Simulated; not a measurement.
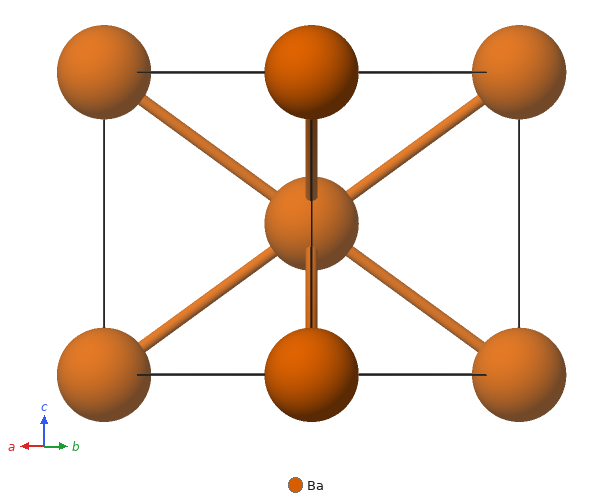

Drawn in the ball-and-stick manner and seen along [110]. The edges of the conventional unit cell are marked.

Cell parameters: a = 4.850 Å, b = 4.850 Å, c = 5.000 Å, α = 90.00°, β = 90.00°, γ = 90.00°.

Bond cut-offs: Ba–Ba up to 4.75 Å (cut-off distances).

The composition is Ba.

Question: Give the crystal system and centring.

Answer: Body-centred tetragonal.

Question: What lies around Ba?

Answer: Each Ba has eight Ba in a cubic arrangement at about 4.2 Å.

Question: In how many dimensions do the bonds extend?

Answer: The bonds build a three-dimensional framework.

The structure was taken from a measured structure from the Crystallography Open Database. The cell was then strained or its atoms displaced on purpose. It was run through an electronic-structure code as a DFT input.

The r2SCAN single point behind this needed 22 s of wall time on one thread (processor not recorded). The command was `dft run input.yaml --threads 1 --pin off --max-ram 1228MiB --backend cpu --events-out ev --progress --plain --runs-dir out`. The program was a development build.
